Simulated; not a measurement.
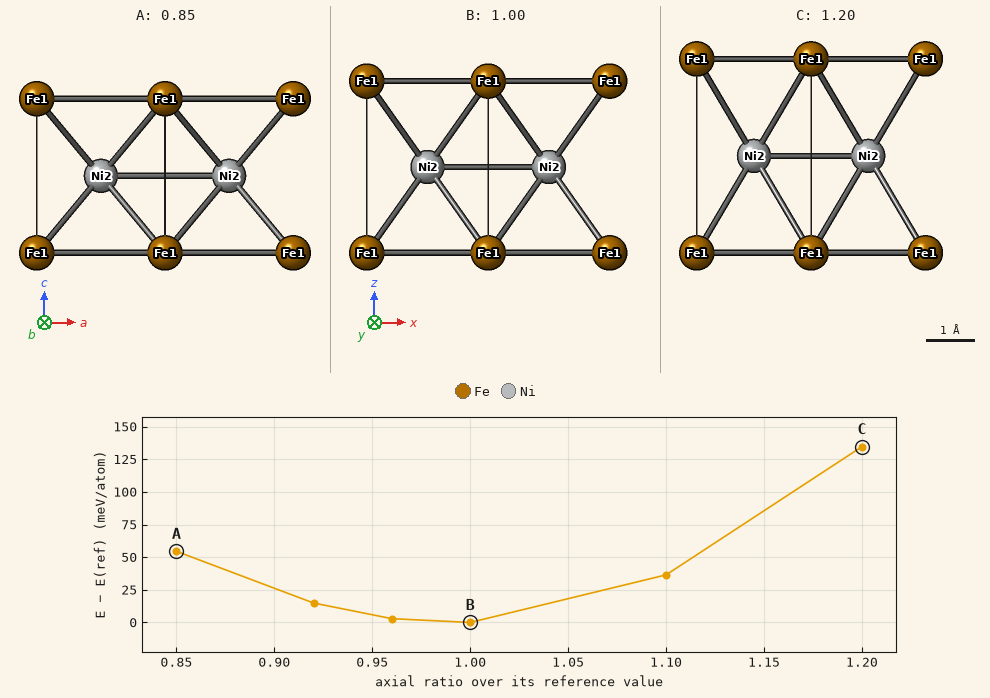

Energy scan for crystalline FeNi (P4/mmm), in which the ratio of the cell's length along z to its lengths across, counted as 1 for the reference, is changed at fixed volume (a c/a path), with the atoms kept at their fractional coordinates. x, y and z are the Cartesian axes of the input. The lettered frames are marked on the plot. Style: ball-and-stick. Shown: the cell of the calculation, repeated 2 × 4 × 1 with one cell outlined, along the b axis.

These are results of DFT r2SCAN, scalar-relativistic, plane waves, PAW, not measurements. (plane-wave cutoff 500 eV; k-point mesh 20 × 20 × 14; occupations gaussian; smearing width 0.15 eV; collinear spin). Energies (free energies at the smearing named) are counted from the cell as listed in its source, which wasn't relaxed.

Describe the profile.

Answer. The lowest computed point lies at the relative ratio 1.00 (0.0 meV/atom). The end points stand at 54.5 meV/atom (0.85) and 134.6 meV/atom (1.20). The unrelaxed reference is under a pressure of −5.4 GPa. The distortion keeps the space group P4/mmm. At the relative ratio 1.20 the cell of the drawing goes a 2.533 → 2.384 Å, b 2.533 → 2.384 Å, c 3.582 → 4.045 Å.

The computed points:

| axial ratio over its reference value | E − E(ref) (meV/atom) |
| --- | --- |
| 0.85 | 54.5 |
| 0.92 | 14.9 |
| 0.96 | 2.9 |
| 1.00 | 0.0 |
| 1.10 | 36.4 |
| 1.20 | 134.6 |

Time and hardware: 6 of the runs behind this (r2SCAN single point; inputs of 2 atoms) took 2.7 to 2.9 min of wall time each (median 2.8 min), on one thread of Arm Neoverse V1. Launch command: `dft run input.yaml --threads 1 --pin off --max-ram 2560MiB --backend cpu --events-out ev --progress --plain --runs-dir out`. The hosts were shared, so the times are rough. The program was a development build.
